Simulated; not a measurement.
```
CELL_PARAMETERS angstrom
0.00000 3.85100 3.85100
3.85100 0.00000 3.85100
3.85100 3.85100 0.00000
ATOMIC_POSITIONS crystal
Mg 0.00083 0.99784 0.00025
O 0.24988 0.25071 0.24929
Mg 0.00208 0.99984 0.49863
O 0.26476 0.24562 0.74440
Mg 0.00084 0.50147 0.00025
O 0.24987 0.75051 0.24929
Mg 0.00085 0.50148 0.49658
O 0.24987 0.75051 0.74950
Mg 0.49921 0.99984 0.00150
O 0.74498 0.24562 0.26417
Mg 0.49921 0.99984 0.49863
O 0.74498 0.24562 0.74440
Mg 0.49718 0.50147 0.00026
O 0.75008 0.75051 0.24929
Mg 0.49921 0.50271 0.49863
O 0.74498 0.76539 0.74440
H 0.87492 0.37560 0.87430
```

Spin-polarised.

These are results of an electronic-structure code, DFT PBE-D3(BJ), scalar-relativistic, plane waves, PAW, not measurements.

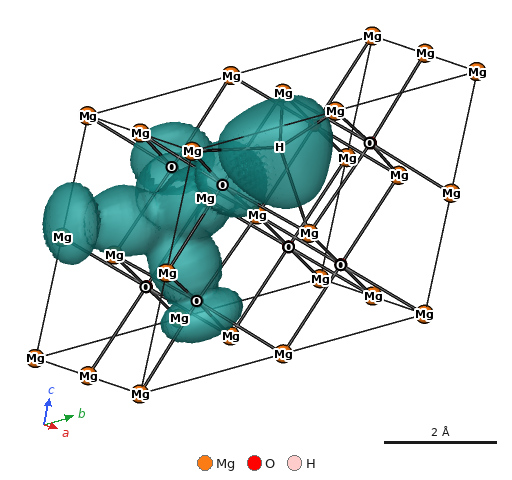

Mg8HO8 (cell with a defect). Isosurface of the magnetisation density (up minus down) at +0.01 e/Å³ (teal), seen slightly off an axis. Sticks mark near contacts.

In a PAW calculation such maps are meaningful between the atoms, not at the nuclei.

Q: Describe the spin distribution.

A: The largest spin moments sit on H: +0.4 μB in one cell of 17 atoms, with smaller moments on other sites: O (up to +0.09 μB): with much of the spin spread outside that site. The cell of the calculation (17 atoms) carries 0.9 μB of net spin moment.

Run time: the PBE-D3(BJ) relaxation behind this (17 atoms in its input) took 35 s (wall time) on 4 threads of Intel Xeon Platinum 8488C (Sapphire Rapids), with a peak memory of 0.71 GiB. The command was `dft run input.yaml --threads 4 --pin off --max-ram 10240MiB --backend cpu --events-out ev --progress --plain --runs-dir out`. The host was shared, so the time is rough. The program was a development build.
